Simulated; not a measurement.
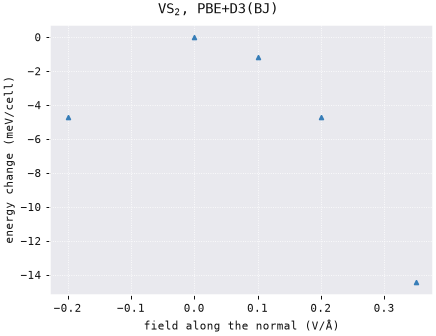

The figure shows the energy change against field along the normal for VS₂ (a slab or sheet, periodic in two directions).

Structure:
```xyz
3
Lattice="3.1404 0.0000 0.0000 -1.5702 2.7196 0.0000 0.0000 0.0000 31.8670" Properties=species:S:1:pos:R:3 pbc="T T T"
S     1.5702    0.9065   14.4569
V     0.0000    0.0000   15.9335
S     0.0000    1.8131   17.4101
```

How it was computed, with an electronic-structure code: a free-standing sheet in an external electric field along +c, atoms held, the sheet is isolated along c, plane waves with PAW datasets, Γ-centred k mesh. Level: PBE with D3(BJ), no spin polarisation.

wave cutoff 420 eV; k mesh 15×15×1; occupations Gaussian; smearing width 0.1 eV; cell kind slab; boundary isolated.

**What polarisability and permanent dipole follow from the curve?**

A parabola through the points at small field, E = −pF − αF²/2, gives a polarisability α of 0.24 e·Å²/V per cell and a dipole p of 0.000 e·Å, zero within the fit.

**How does the energy change depend on the field?**

Among the computed points it is highest at 0.00 V/Å and falls on both sides, to −4.72 meV/cell at −0.20 V/Å and −14.45 meV/cell at 0.35 V/Å, as the field polarises the system.

Note: no spin polarisation, a magnetic state may lie lower; xc potential rough in thin density.

Run times: 4 timed runs behind this (PBE+D3(BJ) single point; inputs of 3 atoms) took 11 to 13 s of wall time each, on 2 threads (processor not recorded). Launch command: `dft run input.yaml --threads 2 --pin off --max-ram 6144MiB --backend cpu --events-out ev --progress --plain --runs-dir out`. The program was a development build.
